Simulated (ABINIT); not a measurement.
Sr

Input

```
# Pseudopotentials
pp_dirpath "./"
pseudos "Sr.GGA_PBE-JTH.xml"

# Structure
acell 3*1.0
rprim
    -7.0040020633     7.0040020633     3.8189030541
     7.0040020633    -7.0040020633     3.8189030541
     7.0040020633     7.0040020633    -3.8189030541
ntypat 1
znucl 38
natom 2
typat 1 1
xred
     0.0000000000     0.0000000000     0.0000000000
     0.7500000000     0.2500000000     0.5000000000

# Plane-wave basis
ecut 15.0
pawecutdg 30.0
pawxcdev 0

# k points
kptopt 1
ngkpt 8 8 8
nshiftk 1
shiftk 0.0 0.0 0.0

# Exchange and correlation
ixc 11

# Bands and occupations
nband 14
occopt 3
tsmear 0.00183747

# SCF cycle
nstep 100
tolvrs 1.0e-9

# Output
iomode 3
prtwf 0
prteig 0
prtebands 0
enunit 2
prtden 1
prtvha 1
prtvclmb 1
prtpot 1
```

Launched as:

```sh
abinit run.abi > log 2>&1
```

Below, planes, directions and counts refer to the conventional cell (a = 7.41 Å, b = 7.41 Å, c = 4.04 Å, α = 90.00°, β = 90.00°, γ = 90.00°).

Space group I4₁/amd; a cell that goes back to a database of computed crystals (as listed there, or changed since), not necessarily the ambient phase.

Method: Kohn-Sham DFT of a periodic cell, PBE, JTH PAW PBE v2.0 in ABINIT.

Question: Predict the valence pseudo-density between the atoms.

Answer: Sr–Sr (4.04 Å): the density is about 0.04 e/Å³ at the midpoint.

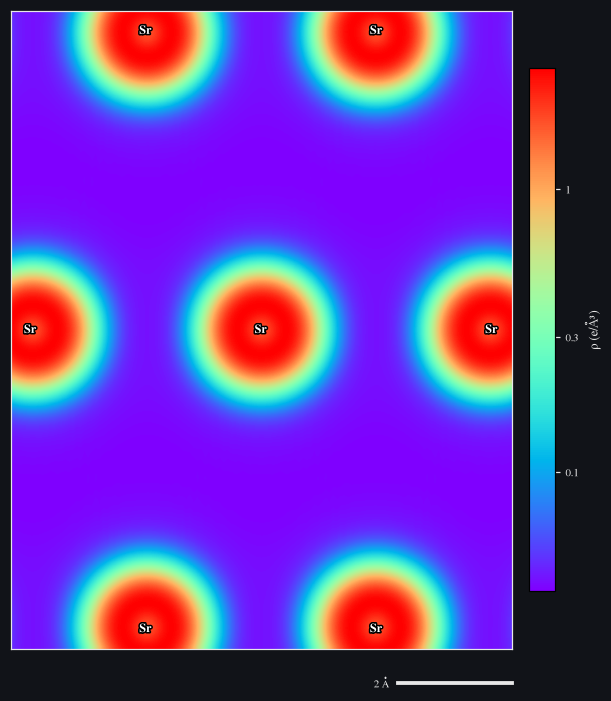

Computed valence pseudo-density on the (110) plane of the conventional cell. 

In a PAW calculation such maps are meaningful between the atoms, not at the nuclei.

Cost: the PBE single point behind this (2 atoms in its input) took 59 s on one thread of Arm Neoverse V1. The host was shared with other jobs, which can slow a run.
